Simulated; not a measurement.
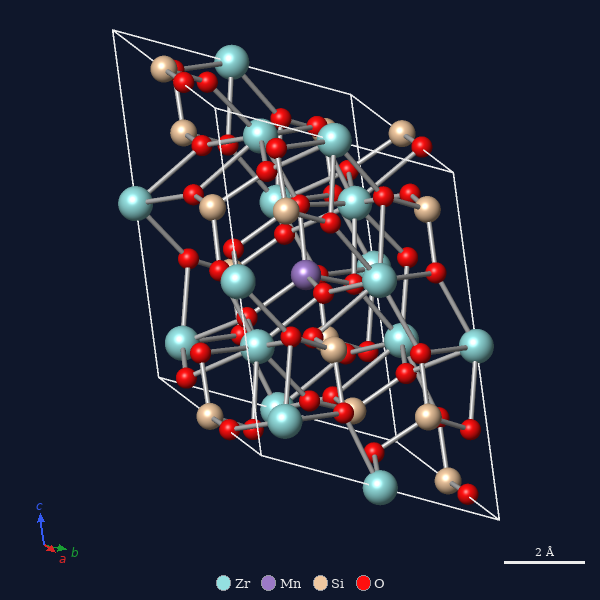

Crystal structure, ball-and-stick style, seen slightly off an axis. One supercell is framed, with atoms on its boundary repeated. The host is ZrSiO4, in a cell of 48 sites, and the cell carries a charge of -1.

What kind of defect was put in?

Manganese on a silicon site (a substitutional impurity). It is bonded to four O at about 1.8 Å. Some metal-metal contacts may not be counted.

Results below were computed with an electronic-structure code, DFT PBE, scalar-relativistic, plane waves, PAW; the settings were wavefunction cutoff 420 eV, a 2×2×2 grid in reciprocal space, Gaussian smearing of 0.01 eV, collinear spins.

Is the defect spin-polarised?

Yes, a net moment of 4.0 μB per cell in this solution.

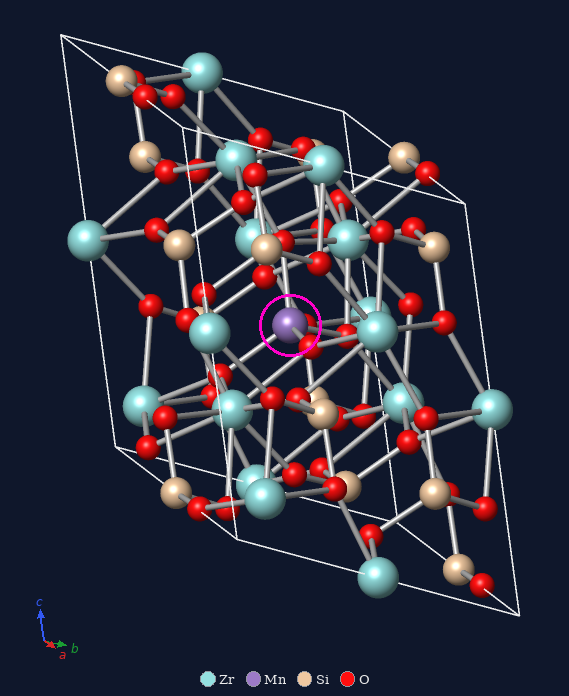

The same cell with a ring at the defect's site.

The atoms were relaxed in the host's cell with DFT PBE, scalar-relativistic, plane waves, PAW.

Run time: the PBE relaxation behind this (48 atoms in its input) took 3.6 min of wall time on 4 threads of Intel Xeon Platinum 8488C (Sapphire Rapids), with a peak memory of 2.7 GiB. The machine was shared with other jobs. The program was a development build.
